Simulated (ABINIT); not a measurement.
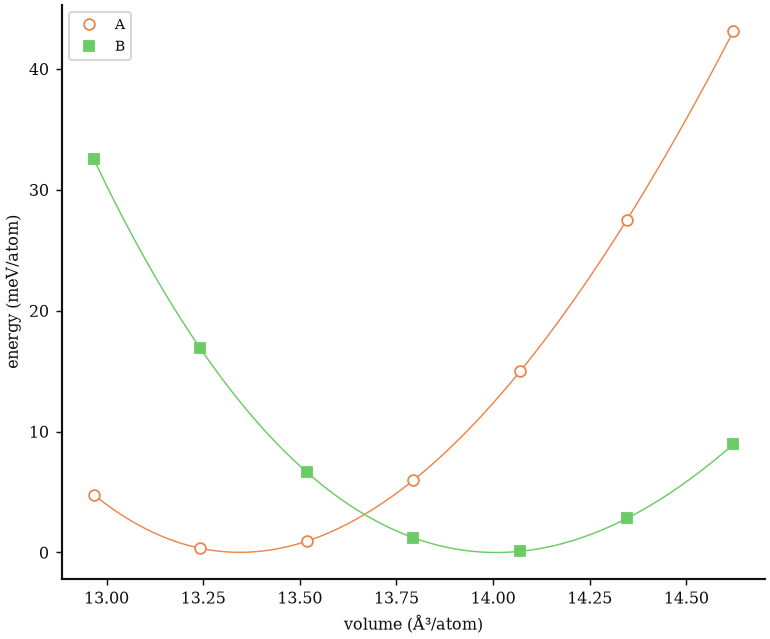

The figure compares two calculations of the energy against volume, each curve from its own zero. The first is for Cu₃N, space group Pm-3m (No. 221).

The cell holds 4 atoms.

How it was computed, with ABINIT 10.8.3: plane-wave DFT, no spin polarisation; energies at scaled volumes of the given cell, shape and fractions fixed, counted from the fit's minimum, third-order Birch-Murnaghan fit. Level: PBEsol.

- k mesh: 7×7×7
- occupations: Fermi–Dirac
- smearing width: 0.05 eV
- potentials: unnamed-code PAW PBE default generated set, frozen core
- wave cutoff: 517 eV
- program settings: ecut fine grid 1034.03 eV

In the second, the level changes from PBEsol to PBE.

Question: Which of A and B is the second calculation, and what did the change do?

Answer: B. The equilibrium volume rises from 13.35 to 14.01 Å³/atom (+4.9 %) and the bulk modulus falls from 135 to 116 GPa (−14 %).

For both, limits of the calculation: paw spheres overlap; pressures at fixed basis lie under the slope of the energies.

V0 and the bulk modulus come from third-order Birch–Murnaghan fits.

Wall time of the runs with 4 atoms in the input: PBE equation of state, 9.9 min; PBEsol equation of state, 15 min. They ran on one thread of Arm Neoverse V1. Launch command: `abinit run.abi > log 2>&1`. Each time covers all that its run computed. The hosts were shared with other jobs.
